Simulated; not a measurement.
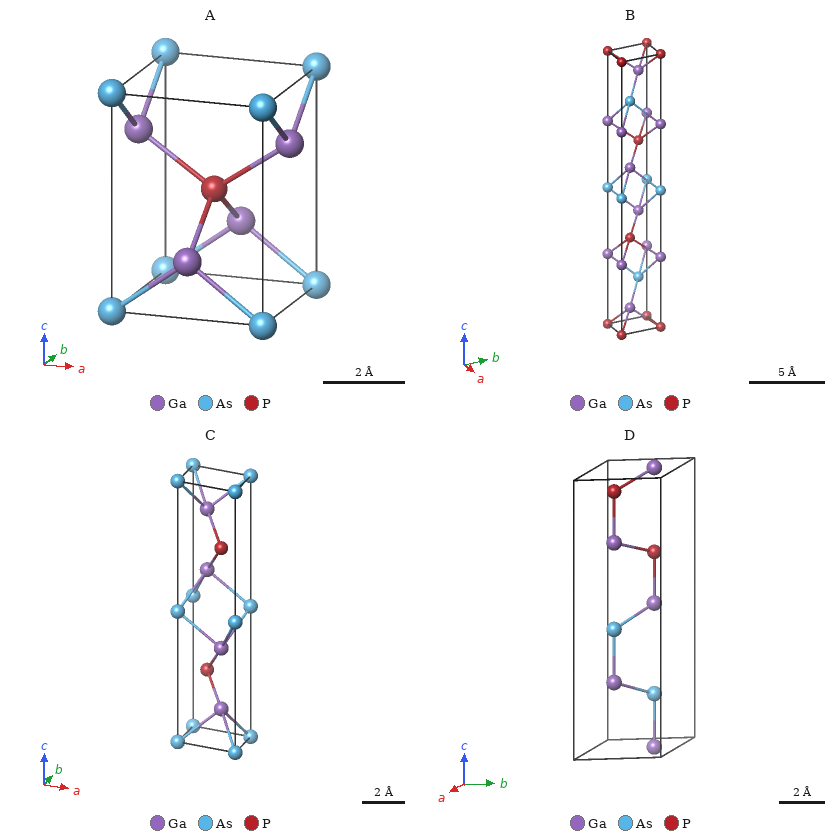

Four structures of Ga2AsP, each relaxed to rest (conventional cells in solid outline, small ones repeated, each panel with its own scale). Method: DFT PBE, scalar-relativistic, plane waves, PAW, without spin polarisation.

What are the structures shown?

A: 4 atoms a cell on a primitive tetragonal lattice, P-4m2; B: 12 atoms a cell on a rhombohedral (trigonal R) lattice, R-3m; C: 8 atoms a cell on a primitive hexagonal lattice, P6_3/mmc; D: 8 atoms a cell on a primitive hexagonal lattice, P3m1.

Which of these is lowest in energy, and how far above it do the others lie?

A, then D (+11 meV/atom), B (+354 meV/atom) and C (+381 meV/atom), energies at zero smearing.

Collect the results in a table.

| panel | structure | E − E(lowest) (meV/atom) | volume (Å³/atom) | gap (eV) |
| --- | --- | --- | --- | --- |
| A | P-4m2 | 0 | 22.2 | 0.81 |
| D | P3m1 | 11 | 22.2 | 0.71 |
| B | R-3m | 354 | 18.4 | metal |
| C | P6_3/mmc | 381 | 18.5 | metal |

Some of these may be structure types tried for this composition rather than known phases, and the most stable form need not be among them. Gaps are taken on the k-mesh or band path of each run.

Timing: 4 timed runs behind this (PBE cell relaxation; inputs of 4 to 8 atoms) took 64 s to 3 min of wall time each, on 1 to 2 threads of various AMD EPYC, Arm Neoverse and Intel Xeon processors. The hosts were shared, so the times are rough. The program was a development build.
